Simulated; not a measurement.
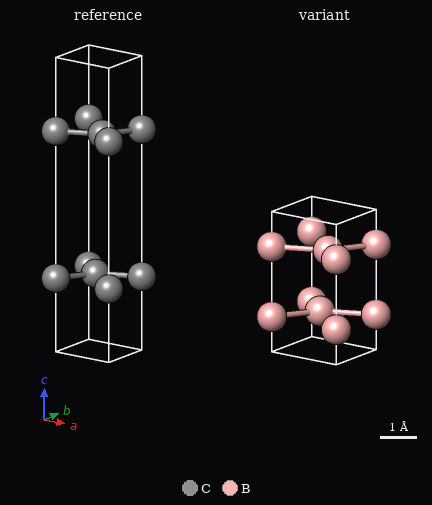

Left: a crystal of C (set up in P6_3/mmc). Right: the same structure after one change, at the same scale. Style: ball-and-stick. Shown: the cell of the calculation, slightly off an axis.

Theory: DFT PBE, scalar-relativistic, plane waves, PAW. Settings: plane-wave cutoff 420 eV; occupations gaussian; smearing width 0.1 eV; no spin polarisation. The k-mesh is chosen for each cell (18×18×6, 18×18×10).

Q: Which change leads from the left to the right?

A: Every carbon atom is replaced by boron, which gives B. Cell and atoms are relaxed again (to zero pressure within 0.1 GPa, forces under 0.01 eV/Å).

Q: What does the change do?

A: The volume per atom goes from 11.15 to 7.83 Å³. Both are metals. The drawn cell changes as follows: a = b 2.467 → 2.994 Å (+21.4 %), c 8.465 → 4.033 Å (−52.4 %); the volume changes by −29.8 %. The space group stays P6_3/mmc (No. 194).

Limits of the set-up: without a dispersion correction the spacing of layers or molecules that only dispersion holds together is unreliable.

Timing: of two of the runs behind this (PBE cell relaxation; inputs of 4 atoms), the shorter needed 2.6 s of wall time and the longer 22 s, on 1 to 4 threads of Arm Neoverse V1 or Intel Xeon Platinum 8259CL (Skylake/Cascade Lake). The hosts were shared with other jobs. The program was a development build.
